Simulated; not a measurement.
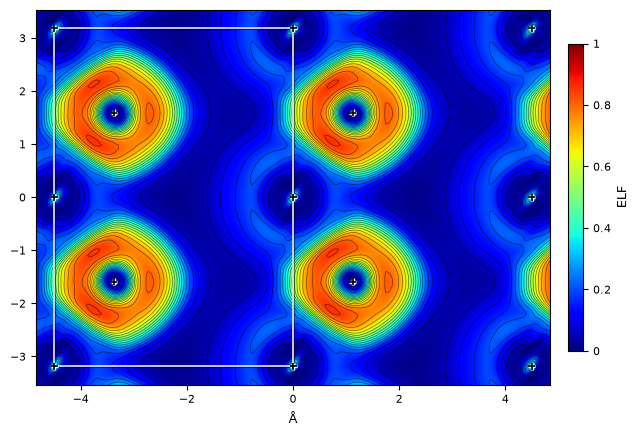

The electron localisation function on a plane through atoms (crosses mark nuclei in the plane).

All numbers below come from DFT, r2SCAN, PAW with the program's default frozen-core files, scalar-relativistic; relaxation of cell and atoms.

Candidates:
A. GaN, a = 4.50 Å, b = 4.50 Å, c = 4.50 Å, α = 90.00°, β = 90.00°, γ = 90.00°. Space group F-43m; a structure from a database of computed crystals, not necessarily the ambient phase.
B. CsBr, a = 4.24 Å, b = 4.24 Å, c = 4.37 Å, α = 90.00°, β = 90.00°, γ = 90.00°. Space group P4/mmm; changed on purpose from its base cell (in-plane strain -0.02, out-of-plane length and atoms relaxed by PAW).
C. BN, a = 2.50 Å, b = 2.50 Å, c = 6.46 Å, α = 90.00°, β = 90.00°, γ = 120.00°. Space group P6₃/mmc; computed pressure about 2 GPa in this cell.

Which candidate gave the map?

Answer. Candidate A: GaN on the (110) plane of the conventional cell, which holds Ga and N. Ga–N (1.95 Å): the ELF peaks at about 0.85 in the valence shell of N, 0.7 Å from its nucleus, and is about 0.50 at the midpoint.

Timing: 3 timed runs behind this (r2SCAN relaxation; inputs of 2 to 4 atoms) took 9.3 to 51 s of wall time each, on one thread of various Intel Xeon processors. The hosts were shared, so the times are rough. The program was a development build.
